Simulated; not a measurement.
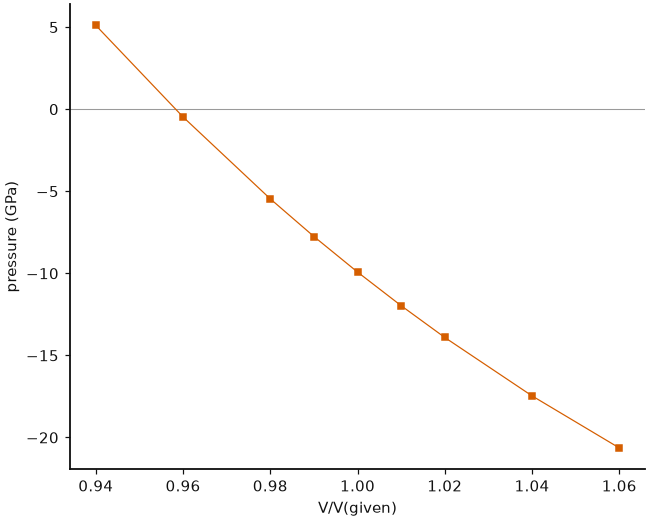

The plot gives the computed pressure against V/V(given) for NbRu, space group Pm-3m (No. 221).

Cell as given: a = 3.184 Å, b = 3.184 Å, c = 3.184 Å, α = 90.00°, β = 90.00°, γ = 90.00°; 2 atoms.

How it was computed, with an electronic-structure code: periodic Kohn-Sham DFT of a crystal at fixed atoms, scaled to the stated factor times the given cell; pressure positive in compression. Level: PBEsol.

method frozen-core PAW; relativity scalar; k mesh 11×11×11; occupations Fermi–Dirac; smearing width 0.03 eV; wave cutoff 420 eV; PAW set soft_2.

V(given) is 16.14 Å³/atom.

> How does the pressure vary with V/V(given)?

It falls from 5.1 GPa at V/V(given) 0.94 to −20.6 GPa at 1.06, and changes sign near 0.96.

> What does the calculation give for the volume at zero pressure from a fit of the pressures?

15.5 Å³/atom.

Limits of the calculation: PAW files made with PBE.

Timing: 9 timed runs behind this (inputs of 2 atoms) needed 2.1 to 12 s of wall time each (median 2.4 s), on one thread of Intel Xeon 6975P-C (Granite Rapids). The hosts were shared, and the program was a development build.
